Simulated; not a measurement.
System: BaTl₂, space group P6_3/mmc (No. 194).

Starting cell:
```
CELL_PARAMETERS angstrom
5.28921 0.00000 0.00000
-2.64460 4.58059 0.00000
0.00000 0.00000 8.56992
ATOMIC_POSITIONS crystal
Ba 0.00000 0.00000 0.25000
Ba 0.00000 0.00000 0.75000
Tl 0.33333 0.66667 0.45429
Tl 0.66667 0.33333 0.95429
Tl 0.66667 0.33333 0.54571
Tl 0.33333 0.66667 0.04571
```

One of the inputs:
```
crystal:
  lattice:
    - [5.294107463, 0.0, 0.0]
    - [-2.6470537315, 4.5848315533, 0.0]
    - [0.0, 0.0, 8.62833932]
  atoms:
    - { symbol: Ba, position: [0.0, 0.0, 0.25] }
    - { symbol: Ba, position: [0.0, 0.0, 0.75] }
    - { symbol: Tl, position: [0.33333333, 0.66666667, 0.45373435] }
    - { symbol: Tl, position: [0.66666667, 0.33333333, 0.95373435] }
    - { symbol: Tl, position: [0.66666667, 0.33333333, 0.54626565] }
    - { symbol: Tl, position: [0.33333333, 0.66666667, 0.04626565] }
basis:
  ecutwfc: 500
kpoints:
  mp_grid: { grid: [9, 9, 4] }
hamiltonian:
  xc: r2scan
scf:
  occupations: { method: gaussian, width: 0.1 }
output:
  forces: true
  stress: true
  eigenvalues: true
relax:
  adjacent_minimum: "off"
  f_tol: 0.005
  max_steps: 80
  cell: { stress_tol: 0.05 }
```

Method: third-order Birch-Murnaghan fit to density functional energies at scaled volumes of the given relaxed cell, shape and atoms relaxed at each volume (as far as symmetry leaves them free); energies count from the fitted minimum; plane waves with PAW datasets, Γ-centred k mesh. Level: r2SCAN, no spin polarisation.

wave cutoff 500 eV; k mesh 9×9×4; occupations Gaussian; smearing width 0.1 eV.

What does the calculation give for the energy above the minimum and pressure against volume? The volume takes the values 32.529, 33.567, 34.605, 35.643, 36.681 Å³/atom.

A third-order Birch–Murnaghan fit gives V0 = 34.59 Å³/atom, B0 = 29.2 GPa and B′ = 5.4. The energy above the minimum is 12.7 meV/atom at volume 32.529 Å³/atom and 10.2 meV/atom at 36.681 Å³/atom; the lowest computed point is at volume 34.605 Å³/atom (0.0 meV/atom), and no other minimum shows among the points. The pressure falls from 2.10 GPa at volume 32.529 Å³/atom to −1.45 GPa at 36.681 Å³/atom, and changes sign near 34.6 Å³/atom. The solid is metallic at every point.

```tsv
volume (Å³/atom)	energy above the minimum (meV/atom)	pressure (GPa)
32.529	12.7	2.10
33.567	2.9	0.95
34.605	0.0	0.01
35.643	2.8	-0.80
36.681	10.2	-1.45
```

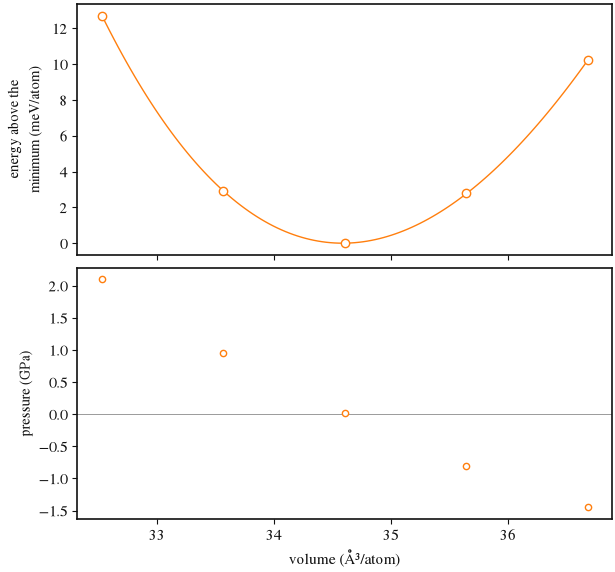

Wall times with 6 atoms in the input, where recorded: r2SCAN cell relaxation, 2 min; r2SCAN fixed-volume relaxation (4 runs), 2.1 to 2.5 min each. They ran on one thread (processor not recorded). The times give a sense of scale, and aren't a controlled comparison. The program was a development build.
